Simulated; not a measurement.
# Sn8O: geometry relaxation (part 2 of 2)

The same run, continued: Sn8O (slab, 9 atoms in the cell); DFT PBEsol, scalar-relativistic, plane waves, PAW, no spin polarisation; cutoff 420 eV, 6×5×1 k-mesh, Gaussian smearing of 0.1 eV. The structure derives from an entry of the Crystallography Open Database. The input holds or restrains some coordinates. It belongs to a series of runs on one base structure; here: O over the place (0/6, 5/6) of the surface cell, its height relaxed.

```
WARN: The output density's exchange-correlation potential varies sharply where the density is thin. Do not read a vacuum level from v_tot or v_xc, or from such a field of the output density. On a cell that repeats whose density bears no net charge and no dipole along the vacuum's axis use v_es (v_loc + v_h of the components); under efield.dipole_correction with no amplitude use v_es + v_field, which holds any external_charges[].barrier, or the levels of the report's work_function block, which leave it out; under a non-zero efield.amplitude the vacuum is tilted and has no level; on a cell that repeats and bears such a dipole with no correction it is tilted too, and efield.dipole_correction with no amplitude gives each side of its ramp a level where efield: is served; in a cell that repeats whose density bears a net charge (total_charge, or a fill off its count) it is curved and has none; of a slab under crystal.periodic whose density bears no net charge use v_es, which has a level on each side, short of where the two are joined; of another it falls or rises all the way out and has none; of a slab beside external_charges read slab_vacuum_level instead, which it has where they leave it neutral. The grid or the basis barely resolves most such structure, and the values can differ between equally converged runs; as a rule a tighter scf.convergence.dr2_threshold does not remove it. Where the density itself ripples (under the LDA too) a higher basis.ecutwfc lessens it. The files hold the spikes' plane waves up to the density's cutoff. Files: v_tot_of_output_density and the like, and their columns of v_z.tsv (output.write_potential); v_xc_of_output_density and the like, and their columns of v_comp_z.tsv (output.write_potential_components). Measured: with its Gaussian average of σ = 0.25 Å subtracted twice, the exchange-correlation potential is over 0.1 eV at 354 of the grid points where the equally averaged density (valence and model cores) is under 1e-3 e/Å³, and 0.467 eV at the most among them, at an averaged density of 9.7e-4 e/Å³. The input density's (outcome.potential() and, of a run that writes arrays, v_tot and v_xc) is over 0.1 eV, so measured, at 380 points of its own thin density, 0.468 eV at the most. See output.write_potential in the manual, Limitations
SCF converged after 2 iterations
Free energy (F): -48153.593358 eV
Harris-Foulkes:  -48153.593358 eV  (|F-HF|=4.75e-9)
Internal energy: -48153.551894 eV  (E = F + TS)
E sigma→0 (E₀):  -48153.572626 eV
Entropy (-TS):   -0.041464 eV (-4.607 meV/atom)
Fermi energy:    -1.004009 eV
Dipole field:    D = -0.088021 V/Å  (p = -0.381783 e·Å, saw-weighted, corrected)
Work function:   Φ+ = 6.6864 eV   Φ− = 4.4033 eV
Levels:          The Fermi level and band energies are counted from a zero that moves with the ramp; work functions are not
--- Per-component energies (eV) ---
  E_band       = -1977.071546
  E_kinetic    = 1666.613360
  E_local      = -81039.962765  (includes V_loc(G=0)·N_el)
  E_nonlocal   = -194.290347
  E_hartree    = 40667.411563
  E_xc         = -3099.669024
  E_vxc        = -859.455461  (∫ρ·V_xc dr)
  E_paw        = -32675.852172  (= ΣΔE_a)
  E_vpaw       = -2878.444301  (= ΣTr[D̂ρ^β])
  E_aug_tail   = 0.002317  (compensation charges beyond the density's cutoff)
  E_efield     = 0.016803  (sawtooth field / dipole correction)
  E_vefield    = -6.339356  (∫n·V_field dr)
  E_ewald      = 26519.864365
  E_core_change = 2.314006  (= ΣΔE_core)
  E_smearing   = -0.041464  (= −TS)
  E_closure    = 0.000000  (closes the sum)
  Σ components = -48153.593358   (vs F -48153.593358, Δ=0.00e0)
--- Forces (eV/Å), atoms counted from 1 ---
  atom   1  Sn     0.00000000     0.12324177    -0.19329482
  atom   2  Sn     0.00000000    -0.20727631     0.10872706
  atom   3  Sn     0.00000000    -0.09457134     0.06093062
  atom   4  Sn     0.00000000     0.12086619     0.11876026
  atom   5  Sn     0.00000000    -0.04361189     0.12659392
  atom   6  Sn     0.00000000    -0.10062819    -0.52152492
  atom   7  Sn     0.00000000    -0.01214790     0.44738528
  atom   8  Sn     0.00000000     0.56826166    -0.14638192
  atom   9  O      0.00000000    -0.35415821    -0.00124852
  max |Σ_I F_I| component: 5.30e-5 eV/Å
--- Band table (eV; the first three rows and the last of 12) ---
  k-point 0: bands = ["-22.4185", "-22.4131", "-22.4042", "-22.3867", "-22.3699", "-22.3484", "-22.3319", "-22.3170", "-22.3074", "-22.3008", "-22.2878", "-22.2769", "-22.2696", "-22.2465", "-22.2392", "-22.2288", "-22.2153", "-22.2025", "-22.1519", "-22.1455", "-22.1347", "-22.1035", "-22.0893", "-22.0712", "-22.0517", "-22.0351", "-22.0236", "-21.9955", "-21.9945", "-21.9825", "-21.9661", "-21.9490", "-21.9486", "-21.9402", "-21.9097", "-21.8494", "-21.8087", "-21.7786", "-21.6732", "-21.6686", "-16.7308", "-10.8711", "-10.0305", "-8.9744", "-8.3579", "-7.7528", "-6.6445", "-4.9155", "-3.6483", "-3.5701", "-3.1885", "-2.9481", "-2.5193", "-2.5123", "-2.0256", "-1.7964", "-1.4255", "-1.0689", "-0.8776", "-0.5612", "0.1087", "0.2753", "0.4843", "0.8223", "0.9460", "1.5814", "1.8269", "2.0356", "2.7254", "2.8837", "3.1336"]
  k-point 1: bands = ["-22.4138", "-22.4109", "-22.4005", "-22.3855", "-22.3703", "-22.3545", "-22.3304", "-22.3216", "-22.3035", "-22.3035", "-22.2953", "-22.2752", "-22.2703", "-22.2469", "-22.2394", "-22.2313", "-22.2242", "-22.1965", "-22.1498", "-22.1440", "-22.1440", "-22.0947", "-22.0911", "-22.0699", "-22.0428", "-22.0310", "-22.0226", "-21.9948", "-21.9911", "-21.9881", "-21.9659", "-21.9495", "-21.9434", "-21.9431", "-21.9140", "-21.8509", "-21.8090", "-21.7803", "-21.6736", "-21.6686", "-16.7306", "-10.7521", "-9.9496", "-9.1269", "-8.9922", "-6.9877", "-6.6094", "-5.2629", "-3.7985", "-3.3688", "-3.1243", "-2.8451", "-2.4563", "-2.3759", "-1.9196", "-1.8031", "-1.3775", "-1.2710", "-0.7510", "-0.7346", "-0.3009", "0.3321", "0.4541", "0.7303", "0.8481", "1.6803", "2.2088", "2.2299", "2.6851", "2.8522", "3.0596"]
  k-point 2: bands = ["-22.4070", "-22.4034", "-22.3921", "-22.3840", "-22.3744", "-22.3653", "-22.3283", "-22.3281", "-22.3104", "-22.3070", "-22.2908", "-22.2737", "-22.2625", "-22.2623", "-22.2412", "-22.2377", "-22.2326", "-22.1817", "-22.1544", "-22.1534", "-22.1413", "-22.0948", "-22.0731", "-22.0730", "-22.0334", "-22.0248", "-22.0187", "-22.0054", "-21.9867", "-21.9806", "-21.9627", "-21.9584", "-21.9444", "-21.9360", "-21.9233", "-21.8533", "-21.8096", "-21.7832", "-21.6743", "-21.6685", "-16.7302", "-10.4013", "-9.8695", "-9.6658", "-9.3367", "-6.4367", "-6.2035", "-5.5422", "-4.7042", "-2.9495", "-2.6284", "-2.5442", "-2.2686", "-2.2682", "-1.8828", "-1.7276", "-1.7186", "-1.2583", "-1.0803", "-0.8940", "-0.7153", "0.2392", "0.4922", "0.7113", "0.9677", "1.7909", "2.2058", "2.5965", "2.8676", "2.9487", "3.1250"]
  k-point 11: bands = ["-22.4228", "-22.4212", "-22.4066", "-22.4057", "-22.3770", "-22.3758", "-22.3284", "-22.3248", "-22.2877", "-22.2752", "-22.2639", "-22.2486", "-22.2474", "-22.2432", "-22.2218", "-22.2207", "-22.2123", "-22.2016", "-22.1663", "-22.1587", "-22.1073", "-22.1017", "-22.0762", "-22.0730", "-22.0653", "-22.0493", "-22.0461", "-22.0294", "-22.0261", "-21.9634", "-21.9613", "-21.9460", "-21.9431", "-21.9386", "-21.8675", "-21.8648", "-21.8053", "-21.7834", "-21.6820", "-21.6777", "-16.7128", "-9.3054", "-9.2768", "-8.4780", "-8.3575", "-7.4249", "-7.2868", "-6.9589", "-6.8980", "-3.5439", "-3.4382", "-3.3941", "-3.2428", "-2.8275", "-2.5723", "-2.5061", "-1.9119", "-1.5511", "-1.2102", "-0.9916", "-0.5082", "0.7504", "1.1124", "1.7201", "1.9259", "2.5115", "2.6087", "2.9293", "3.3353", "3.4874", "3.6168"]
--- Relaxed structure (5 steps of the walk, 5 accepted, 0 SCFs on fresh bases) ---
  F+E_penalty+E_count = -48153.59335785 eV   max|allowed force component| = 1.249e-3 eV/Å
  atoms:
    - { symbol: Sn, position: [0.5, 0.0, 0.32769984369999994] }
    - { symbol: Sn, position: [0.0, 0.25, 0.32769984369999994] }
    - { symbol: Sn, position: [0.0, 0.5, 0.41686466599999994] }
    - { symbol: Sn, position: [0.5, 0.75, 0.41686466599999994] }
    - { symbol: Sn, position: [0.5, -0.0008212281, 0.5077593929999998] }
    - { symbol: Sn, position: [0.0, 0.2508212281, 0.5077593929999998] }
    - { symbol: Sn, position: [0.0, 0.5006201598, 0.5966396218999999] }
    - { symbol: Sn, position: [0.5, 0.7493798402, 0.5966396218999999] }
    - { symbol: O, position: [0.0, 1.3339534930999999, 0.6552610248683086] }
```

### Trajectory as extended XYZ (Å, eV, eV/Å), 5 frames, from step=1 to step=5
```
9
Lattice="4.6256 0.0000 0.0000 0.0000 6.5416 0.0000 0.0000 0.0000 25.9384" Properties=species:S:1:pos:R:3:forces:R:3 step=1 energy=-48153.25575
Sn    2.3128    0.0000    8.5000    0.0000   0.1213  -0.1556
Sn    0.0000    1.6354    8.5000    0.0000  -0.1905   0.0639
Sn    0.0000    3.2708   10.8128    0.0000  -0.1059   0.0785
Sn    2.3128    4.9062   10.8128    0.0000   0.1220   0.1216
Sn    2.3128   -0.0054   13.1705    0.0000  -0.0315   0.0849
Sn    0.0000    1.6408   13.1705    0.0000  -0.1064  -0.4258
Sn    0.0000    3.2748   15.4759    0.0000  -1.5193   2.9192
Sn    2.3128    4.9021   15.4759    0.0000   0.4124  -0.0356
O     0.0000    8.7261   17.2159    0.0000   1.2982  -2.6512
9
Lattice="4.6256 0.0000 0.0000 0.0000 6.5416 0.0000 0.0000 0.0000 25.9384" Properties=species:S:1:pos:R:3:forces:R:3 step=2 energy=-48153.58793
Sn    2.3128    0.0000    8.5000    0.0000   0.1223  -0.1912
Sn    0.0000    1.6354    8.5000    0.0000  -0.2069   0.1063
Sn    0.0000    3.2708   10.8128    0.0000  -0.0949   0.0628
Sn    2.3128    4.9062   10.8128    0.0000   0.1221   0.1196
Sn    2.3128   -0.0054   13.1705    0.0000  -0.0422   0.1215
Sn    0.0000    1.6408   13.1705    0.0000  -0.1013  -0.5095
Sn    0.0000    3.2748   15.4759    0.0000  -0.2981   0.8577
Sn    2.3128    4.9021   15.4759    0.0000   0.5509  -0.1329
O     0.0000    8.7261   17.0209    0.0000  -0.0523  -0.4337
9
Lattice="4.6256 0.0000 0.0000 0.0000 6.5416 0.0000 0.0000 0.0000 25.9384" Properties=species:S:1:pos:R:3:forces:R:3 step=3 energy=-48153.59309
Sn    2.3128    0.0000    8.5000    0.0000   0.1227  -0.1948
Sn    0.0000    1.6354    8.5000    0.0000  -0.2081   0.1106
Sn    0.0000    3.2708   10.8128    0.0000  -0.0939   0.0606
Sn    2.3128    4.9062   10.8128    0.0000   0.1212   0.1186
Sn    2.3128   -0.0054   13.1705    0.0000  -0.0441   0.1279
Sn    0.0000    1.6408   13.1705    0.0000  -0.1007  -0.5243
Sn    0.0000    3.2748   15.4759    0.0000   0.0570   0.3504
Sn    2.3128    4.9021   15.4759    0.0000   0.5722  -0.1495
O     0.0000    8.7261   16.9910    0.0000  -0.4266   0.1007
9
Lattice="4.6256 0.0000 0.0000 0.0000 6.5416 0.0000 0.0000 0.0000 25.9384" Properties=species:S:1:pos:R:3:forces:R:3 step=4 energy=-48153.59336
Sn    2.3128    0.0000    8.5000    0.0000   0.1233  -0.1933
Sn    0.0000    1.6354    8.5000    0.0000  -0.2073   0.1087
Sn    0.0000    3.2708   10.8128    0.0000  -0.0946   0.0609
Sn    2.3128    4.9062   10.8128    0.0000   0.1209   0.1188
Sn    2.3128   -0.0054   13.1705    0.0000  -0.0436   0.1266
Sn    0.0000    1.6408   13.1705    0.0000  -0.1006  -0.5216
Sn    0.0000    3.2748   15.4759    0.0000  -0.0121   0.4474
Sn    2.3128    4.9021   15.4759    0.0000   0.5683  -0.1463
O     0.0000    8.7261   16.9964    0.0000  -0.3542  -0.0012
9
Lattice="4.6256 0.0000 0.0000 0.0000 6.5416 0.0000 0.0000 0.0000 25.9384" Properties=species:S:1:pos:R:3:forces:R:3 step=5 energy=-48153.59336
Sn    2.3128    0.0000    8.5000    0.0000   0.1232  -0.1933
Sn    0.0000    1.6354    8.5000    0.0000  -0.2073   0.1087
Sn    0.0000    3.2708   10.8128    0.0000  -0.0946   0.0609
Sn    2.3128    4.9062   10.8128    0.0000   0.1209   0.1188
Sn    2.3128   -0.0054   13.1705    0.0000  -0.0436   0.1266
Sn    0.0000    1.6408   13.1705    0.0000  -0.1006  -0.5215
Sn    0.0000    3.2748   15.4759    0.0000  -0.0121   0.4474
Sn    2.3128    4.9021   15.4759    0.0000   0.5683  -0.1464
O     0.0000    8.7261   16.9964    0.0000  -0.3542  -0.0012
```

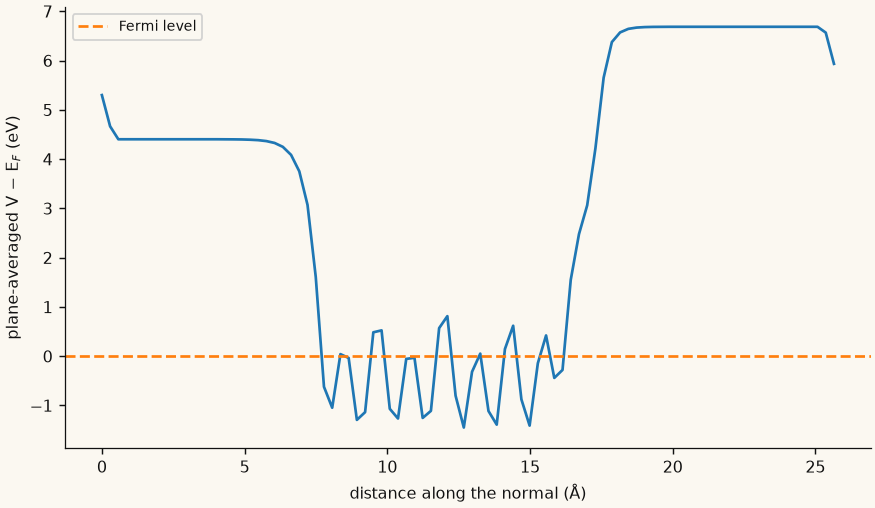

Fig. 1: Plane average of the electrostatic potential energy of an electron across the cell, from the Fermi level. The vacuum level lies 6.69 eV above the Fermi level on the upper side and 4.40 eV on the lower.

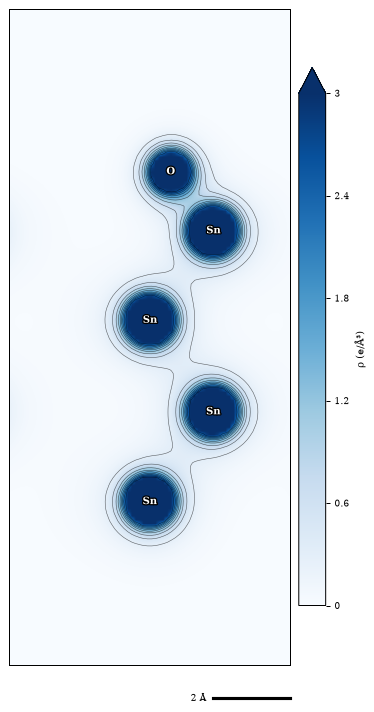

Fig. 2: Valence pseudo-density on the (100) plane of the calculation cell, a cut from vacuum to vacuum. The section cuts through Sn and O sites. Sn–O (1.87 Å): ρ is about 1 e/Å³ halfway. Sn–Sn (2.83 Å): ρ is about 0.33 e/Å³ halfway. Sn–Sn (2.87 Å): ρ is about 0.33 e/Å³ halfway. The density dies away to nearly zero in the vacuum. In a PAW calculation such maps are meaningful between the atoms, not at the nuclei.

This output came from the following input.

### Input
```yaml
crystal:
  lattice:
    - [4.6255804186, 0.0, 0.0]
    - [0.0, 6.5415585618, 0.0]
    - [0.0, 0.0, 25.9383706279]
  atoms:
    - { symbol: Sn, position: [0.5, 0.0, 0.3276998437] }
    - { symbol: Sn, position: [0.0, 0.25, 0.3276998437] }
    - { symbol: Sn, position: [0.0, 0.5, 0.416864666] }
    - { symbol: Sn, position: [0.5, 0.75, 0.416864666] }
    - { symbol: Sn, position: [0.5, -0.0008212281, 0.507759393] }
    - { symbol: Sn, position: [0.0, 0.2508212281, 0.507759393] }
    - { symbol: Sn, position: [0.0, 0.5006201598, 0.5966396219] }
    - { symbol: Sn, position: [0.5, 0.7493798402, 0.5966396219] }
    - { symbol: O, position: [0.0, 1.3339534931, 0.6637217076] }
basis:
  ecutwfc: 420
kpoints:
  mp_grid: { grid: [6, 5, 1] }
hamiltonian:
  xc: pbesol
scf:
  occupations: { method: gaussian, width: 0.1 }
output:
  forces: true
  eigenvalues: true
  write_density: true
  write_potential: true
  elf: true
  volumetric_format: npy
relax:
  adjacent_minimum: "off"
  f_tol: 0.02
  max_steps: 25
  constraints: [{ sites: [0, 1, 2, 3, 4, 5, 6, 7] }, { site: 8, fix: xy }]
efield:
  axis: 3
  dipole_correction: true
  ramp_width: 0.04
```

Launch command:
```bash
dft run input.yaml --threads 2 --pin off --max-ram 5120MiB --backend cpu --events-out ev --progress --plain --runs-dir out
```

### Results in brief

| quantity | value |
| --- | --- |
| outcome | converged under the restraints of the input |
| electrons treated | 118 |
| free energy | −48153.5934 eV |
| work function, top face | 6.69 eV |
| work function, bottom face | 4.40 eV |
| Fermi energy | −1.004 eV |
| gap on the k-point mesh | none (metallic) |
| final volume | 784.86 Å³ |
| work function (upper face) | 6.69 eV |
| largest force (length of the vector) at the end, held atoms and coordinates included | 0.587 eV/Å |
| hardware | 2 threads of Intel Xeon @ 2.50GHz (Skylake/Cascade Lake), 192 GiB of memory available, shared host |
| wall time | 3.9 min (CPU time 7.5 min) |
| peak memory | 1.4 GiB |

### Remarks

The program warns: the exchange-correlation potential is rough where the density is thin.
